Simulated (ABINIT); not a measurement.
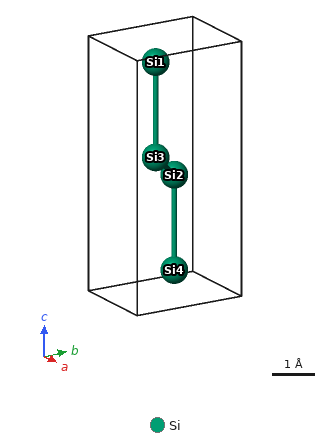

The structure as given in the input (ball-and-stick view of the cell of the calculation, seen slightly off an axis; atoms are numbered from 1 in the order of the input).

## Run report: Si, single-point calculation (part 1 of 2)

System: Si (P6₃/mmc, 4 atoms in the cell).
Method: Kohn-Sham DFT of a periodic cell, LDA, PseudoDojo NC SR LDA v0.4 stringent, no spin polarisation (ABINIT 10.8.3).

The structure derives from a Materials Project entry.

### Log
```
.Version 10.8.3 of ABINIT
 Symmetries : space group P6_3/m m c (#194); Bravais hP (primitive hexag.)
================================================================================
 Values of the parameters that define the memory need of the present run
     intxc =       0    ionmov =       0      iscf =       7    lmnmax =       6
     lnmax =       6     mgfft =      45  mpssoang =       3    mqgrid =    3001
     natom =       4  nloc_mem =       1    nspden =       1   nspinor =       1
    nsppol =       1      nsym =      24    n1xccc =    2501    ntypat =       1
    occopt =       3   xclevel =       1
       mpw =        1641          nfft =       32805          nkpt =          14
================================================================================
================================================================================

--------------------------------------------------------------------------------
------------- Echo of variables that govern the present computation ------------
--------------------------------------------------------------------------------
 -outvars: echo values of preprocessed input variables --------
            acell      7.1792879858E+00  7.1792880022E+00  1.1861862916E+01 Bohr
              amu      2.80855000E+01
          chkprim           0
      chksymtnons           0
             ecut      1.60000000E+01 Hartree
           enunit           2
              ixc           7
         kptrlatt        6    0    0      0    6    0      0    0    3
          kptrlen      3.55855887E+01
            natom           4
            nband          12
            ngfft          27      27      45
             nkpt          14
            nstep         100
             nsym          24
           ntypat           1
           occopt           3
        prtebands           0
           prteig           0
           prtelf           1
           prtpot           1
         prtvclmb           1
           prtvha           1
           prtvol           2
            prtwf           0
            rprim      1.0000000000E+00  0.0000000000E+00  0.0000000000E+00
                      -5.0000000020E-01  8.6602540370E-01  0.0000000000E+00
                       0.0000000000E+00  0.0000000000E+00  1.0000000000E+00
          spgroup         194
           tolsym      1.00000000E-06
           tolvrs      1.00000000E-10
           tsmear      1.83746611E-03 Hartree
            typat      1  1  1  1
           xangst      1.8995577933E+00  1.0967102067E+00  5.8820451333E+00
                      -3.4065477905E-09  2.1934204134E+00  2.7435313683E+00
                       1.8995577933E+00  1.0967102067E+00  3.5334961617E+00
                      -3.4065477905E-09  2.1934204134E+00  3.9498239672E-01
            xcart      3.5896439897E+00  2.0724819301E+00  1.1115454362E+01
                      -6.4374423589E-09  4.1449638603E+00  5.1845229039E+00
                       3.5896439897E+00  2.0724819301E+00  6.6773400126E+00
                      -6.4374423589E-09  4.1449638603E+00  7.4640855435E-01
             xred      6.6666666667E-01  3.3333333333E-01  9.3707493000E-01
                       3.3333333333E-01  6.6666666667E-01  4.3707493000E-01
                       6.6666666667E-01  3.3333333333E-01  5.6292507000E-01
                       3.3333333333E-01  6.6666666667E-01  6.2925070000E-02
            znucl       14.00000

================================================================================

 chkinp: Checking input parameters for consistency.

================================================================================
== DATASET  1 ==================================================================

--- !DatasetInfo
iteration_state: {dtset: 1, }
dimensions: {natom: 4, nkpt: 14, mband: 12, nsppol: 1, nspinor: 1, nspden: 1, mpw: 1641, }
cutoff_energies: {ecut:  16.0, pawecutdg:  -1.0, }
electrons: {nelect:   1.60000000E+01, charge:   0.00000000E+00, occopt:   3.00000000E+00, tsmear:   1.83746611E-03, }
meta: {optdriver: 0, ionmov: 0, optcell: 0, iscf: 7, paral_kgb: 0, }
...

 Exchange-correlation functional for the present dataset will be:
  LDA: Perdew-Wang 92 LSD fit to Ceperley-Alder data - ixc=7
  J.P.Perdew and Y.Wang, PRB 45, 13244 (1992)

 Real(R)+Recip(G) space primitive vectors, cartesian coordinates (Bohr,Bohr^-1):
 R(1)=  7.1792880  0.0000000  0.0000000  G(1)=  0.1392896  0.0804189  0.0000000
 R(2)= -3.5896440  6.2174458  0.0000000  G(2)=  0.0000000  0.1608378  0.0000000
 R(3)=  0.0000000  0.0000000 11.8618629  G(3)=  0.0000000  0.0000000  0.0843038
 Unit cell volume ucvol=  5.2947600E+02 bohr^3
 Angles (23,13,12)=  9.00000000E+01  9.00000000E+01  1.20000000E+02 degrees

 getcut: wavevector=  0.0000  0.0000  0.0000  ngfft=  27  27  45
         ecut(hartree)=     16.000   => boxcut(ratio)=   2.01324

--- Pseudopotential description ------------------------------------------------
- pspini: atom type   1  psp file is ./Si.upf
12 -1012 2 -1 1510                            pspcod,pspxc,lmax,lloc,mmax
     nproj     2     2     2

   4.26882533E+02                                ecore*ucvol(ha*bohr**3)
--------------------------------------------------------------------------------

================================================================================

--- !BeginCycle
iteration_state: {dtset: 1, }
solver: {iscf: 7, nstep: 100, nline: 4, wfoptalg: 0, }
tolerances: {tolvrs: 1.00E-10, }
...

     iter   Etot(hartree)      deltaE(h)  residm     vres2
 ETOT  1  -17.036601223402    -1.704E+01 1.418E-02 1.539E+01
 ETOT  2  -17.047669854207    -1.107E-02 9.205E-04 5.635E-01
 ETOT  3  -17.047823716586    -1.539E-04 1.623E-04 1.526E-02
 ETOT  4  -17.047825958856    -2.242E-06 4.450E-04 1.705E-04
 ETOT  5  -17.047825983373    -2.452E-08 1.240E-04 3.131E-06
 ETOT  6  -17.047825983952    -5.792E-10 3.619E-04 3.569E-08
 ETOT  7  -17.047825983959    -7.226E-12 7.756E-05 2.398E-10
 ETOT  8  -17.047825983959    -1.101E-13 2.009E-04 4.149E-12

 At SCF step    8       vres2   =  4.15E-12 < tolvrs=  1.00E-10 =>converged.

 Compute ELF
--------------------------------------------------------------------------------

 Compute kinetic energy density

 Compute gradient of the electron density
 Electron Localization Function (ELF) [min:0;max:1]
)     Maximum=    9.5261E-01  at reduced coord.    0.5185    0.0000    0.0000
)     Minimum=    8.4578E-07  at reduced coord.    0.3333    0.6667    0.0667
   Integrated=    2.2763E+02

--------------------------------------------------------------------------------
 End of ELF section

 Cartesian components of stress tensor (hartree/bohr^3)
  sigma(1 1)=  1.15125192E-06  sigma(3 2)=  0.00000000E+00
  sigma(2 2)=  1.15124523E-06  sigma(3 1)=  0.00000000E+00
  sigma(3 3)=  1.17037199E-06  sigma(2 1)=  2.36666484E-12

--- !ResultsGS
iteration_state: {dtset: 1, }
comment   : Summary of ground state results
lattice_vectors:
- [  7.1792880,   0.0000000,   0.0000000, ]
- [ -3.5896440,   6.2174458,   0.0000000, ]
- [  0.0000000,   0.0000000,  11.8618629, ]
lattice_lengths: [   7.17929,    7.17929,   11.86186, ]
lattice_angles: [ 90.000,  90.000, 120.000, ] # degrees, (23, 13, 12)
lattice_volume:   5.2947600E+02
convergence: {deltae: -1.101E-13, res2:  4.149E-12, residm:  2.009E-04, diffor: null, }
etotal    :  -1.70478260E+01
entropy   :   0.00000000E+00
fermie    :   1.93645414E-01
cartesian_stress_tensor: # hartree/bohr^3
- [  1.15125192E-06,   2.36666484E-12,   0.00000000E+00, ]
- [  2.36666484E-12,   1.15124523E-06,   0.00000000E+00, ]
- [  0.00000000E+00,   0.00000000E+00,   1.17037199E-06, ]
pressure_GPa:  -3.4058E-02
xred      :
- [  6.6667E-01,   3.3333E-01,   9.3707E-01, Si]
- [  3.3333E-01,   6.6667E-01,   4.3707E-01, Si]
- [  6.6667E-01,   3.3333E-01,   5.6293E-01, Si]
- [  3.3333E-01,   6.6667E-01,   6.2925E-02, Si]
cartesian_forces: # hartree/bohr
- [ -3.60055122E-27,  -1.03938961E-26,   4.63849510E-06, ]
- [  1.08016537E-26,   1.45514545E-26,   4.63849510E-06, ]
- [ -2.76042260E-26,  -4.08826579E-26,  -4.63849510E-06, ]
- [  2.04031236E-26,   3.67250995E-26,  -4.63849510E-06, ]
force_length_stats: {min:   4.63849510E-06, max:   4.63849510E-06, mean:   4.63849510E-06, }
...

 Integrated electronic density in atomic spheres:
 ------------------------------------------------
 Atom  Sphere_radius  Integrated_density
    1        2.00000          1.79526661
    2        2.00000          1.79751037
    3        2.00000          1.79751037
    4        2.00000          1.79526661
================================================================================

 ----iterations are completed or convergence reached----

 Mean square residual over all n,k,spin=   14.483E-07; max=  20.095E-05
   0.0000  0.0000  0.0000    1  6.46776E-11 kpt; spin; max resid(k); each band:
  2.22E-16 6.99E-18 1.83E-16 2.10E-17 9.26E-18 2.07E-16 6.41E-18 9.94E-18
  7.98E-16 6.93E-14 6.30E-13 6.47E-11
   0.1667  0.0000  0.0000    1  1.89573E-05 kpt; spin; max resid(k); each band:
  1.66E-16 2.00E-17 1.70E-16 2.75E-16 3.82E-17 5.10E-17 2.49E-16 2.32E-17
  5.44E-15 5.04E-09 6.30E-08 1.90E-05
   0.3333  0.0000  0.0000    1  2.00572E-07 kpt; spin; max resid(k); each band:
  2.77E-16 1.23E-16 1.20E-16 4.05E-16 1.67E-16 2.06E-17 2.05E-16 1.71E-17
  5.68E-16 2.92E-10 2.01E-07 6.82E-08
   0.5000  0.0000  0.0000    1  1.41304E-12 kpt; spin; max resid(k); each band:
  1.38E-16 1.62E-16 1.12E-17 2.90E-16 4.09E-16 1.05E-17 2.80E-17 1.41E-17
  5.29E-16 1.10E-15 3.40E-14 1.41E-12
   0.1667  0.1667  0.0000    1  3.85001E-10 kpt; spin; max resid(k); each band:
  1.19E-16 4.03E-17 1.14E-16 3.45E-16 3.26E-17 1.52E-16 8.29E-17 9.78E-17
  1.26E-15 1.14E-13 3.75E-11 3.85E-10
   0.3333  0.1667  0.0000    1  2.65104E-06 kpt; spin; max resid(k); each band:
  2.78E-16 9.17E-17 8.35E-17 1.28E-16 5.28E-16 2.79E-16 9.37E-17 2.58E-16
  2.86E-16 4.87E-15 2.65E-06 4.85E-07
   0.3333  0.3333  0.0000    1  2.00948E-04 kpt; spin; max resid(k); each band:
  4.67E-17 4.56E-17 3.43E-17 3.34E-17 2.31E-16 2.95E-17 3.12E-17 3.06E-17
  2.01E-17 1.55E-05 7.22E-07 2.01E-04
   0.0000  0.0000  0.3333    1  8.06682E-11 kpt; spin; max resid(k); each band:
  2.48E-16 2.52E-16 3.14E-16 2.41E-16 1.15E-17 1.17E-17 1.45E-17 1.76E-17
  2.30E-15 2.99E-11 4.83E-11 8.07E-11
   0.1667  0.0000  0.3333    1  7.71357E-07 kpt; spin; max resid(k); each band:
  2.65E-16 2.87E-16 2.25E-16 2.31E-16 2.29E-16 5.83E-17 2.97E-16 3.06E-17
  3.09E-15 1.00E-11 1.86E-07 7.71E-07
   0.3333  0.0000  0.3333    1  1.81261E-07 kpt; spin; max resid(k); each band:
  3.11E-16 2.98E-16 3.25E-16 3.83E-16 4.35E-16 1.85E-17 3.06E-16 2.26E-17
  4.22E-16 6.53E-16 1.52E-15 1.81E-07
   0.5000  0.0000  0.3333    1  2.77438E-14 kpt; spin; max resid(k); each band:
  1.92E-16 1.55E-16 5.48E-16 5.61E-16 4.51E-16 1.37E-17 2.86E-16 1.27E-17
  4.57E-16 4.78E-16 2.03E-15 2.77E-14
   0.1667  0.1667  0.3333    1  4.97766E-09 kpt; spin; max resid(k); each band:
  3.70E-16 2.75E-16 1.15E-16 2.74E-16 3.16E-16 1.64E-16 1.38E-16 1.85E-16
  1.13E-15 7.60E-13 3.97E-10 4.98E-09
   0.3333  0.1667  0.3333    1  2.58705E-06 kpt; spin; max resid(k); each band:
  2.50E-16 1.78E-16 3.55E-16 2.91E-16 2.07E-16 4.75E-16 3.31E-16 1.54E-16
  3.84E-15 5.81E-11 2.23E-11 2.59E-06
   0.3333  0.3333  0.3333    1  3.31929E-09 kpt; spin; max resid(k); each band:
  1.51E-16 1.51E-16 2.87E-16 2.87E-16 4.31E-17 2.19E-16 1.62E-16 1.62E-16
  2.13E-16 4.32E-16 4.36E-16 3.32E-09
 reduced coordinates (array xred) for    4 atoms
       0.666666666667      0.333333333333      0.937074930000
       0.333333333333      0.666666666667      0.437074930000
       0.666666666667      0.333333333333      0.562925070000
       0.333333333333      0.666666666667      0.062925070000
 rms dE/dt=  3.1767E-05; max dE/dt=  5.5021E-05; dE/dt below (all hartree)
    1       0.000000000000      0.000000000000     -0.000055021193
```

A run of the LDA single point behind this (4 atoms in its input) took 17 s of wall time on one thread of Intel Xeon at 2.5 GHz (Skylake/Cascade Lake). Launch command: `abinit run.abi > log 2>&1`. The host was shared, so the time is rough.
